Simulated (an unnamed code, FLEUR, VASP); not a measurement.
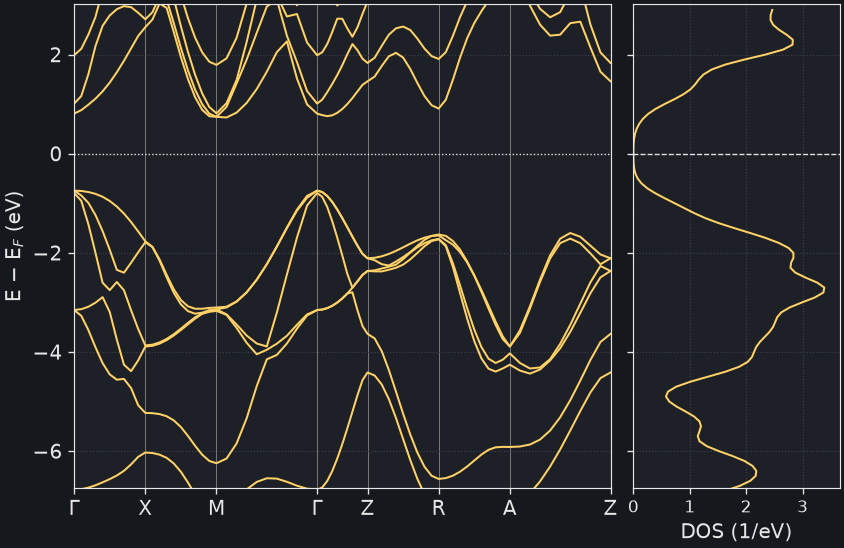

Band structure and density of states. Energies are counted from the Fermi level. The path runs straight from each named point to the next. The DOS curve is built from the levels of the k mesh with Gaussians 0.55 eV wide, which also blur the band edges; ripples of that width can come from the mesh.

Question: Which of these calculations gave it?
A. rocksalt GaN, space group Fm-3m (No. 225), 2 atoms in the primitive cell (cubic a = 4.270 Å); PBEsol
B. anatase TiO$_{2}$, space group I4_1/amd (No. 141), 6 atoms in the primitive cell (a = 3.784 Å, c = 9.529 Å (tetragonal axes)); r2SCAN+rVV10
C. hcp Au, space group P6_3/mmc (No. 194), 2 atoms in the cell (a = 2.900 Å, c = 4.880 Å (hexagonal axes)); PBEsol
D. AlGaP$_{2}$, space group P-4m2 (No. 115), 4 atoms in the cell (a = 3.865 Å, c = 5.456 Å (tetragonal axes)); PBEsol

Answer: D. The material is gapped. The gap along this path is 1.48 eV and indirect, from the valence-band top at Γ to the conduction-band bottom between M and Γ; the smallest direct gap is 1.55 eV, at Γ. At M the lowest conduction band lies only 0.01 eV higher. Two bands meet at the valence-band top at Γ: it is doubly degenerate (spin aside). The next level lies only 0.05 eV lower. The direct gaps are 4.32 eV at X, 3.85 eV at M and 1.55 eV at Γ. A primitive tetragonal lattice: the path Γ–X–M–Γ–Z–R–A–Z runs through the special points of its Brillouin zone.

unnamed code; PBEsol, all-electron LAPW, no spin polarisation, no spin-orbit coupling, 7×7×5 k mesh, Fermi-Dirac smearing of 0.05 eV.

LDA, GGA and most meta-GGA functionals understate gaps. The cell comes from a database of computed structures, and whether it is the stable form of this composition wasn't checked.

Run times: PBEsol band structure in the unnamed code (2 runs, 2 to 4 atoms), 22 to 51 s each on 1 to 2 threads. Each time covers all that its run computed. The hosts were shared, so the times are rough. The unnamed code was a development build.
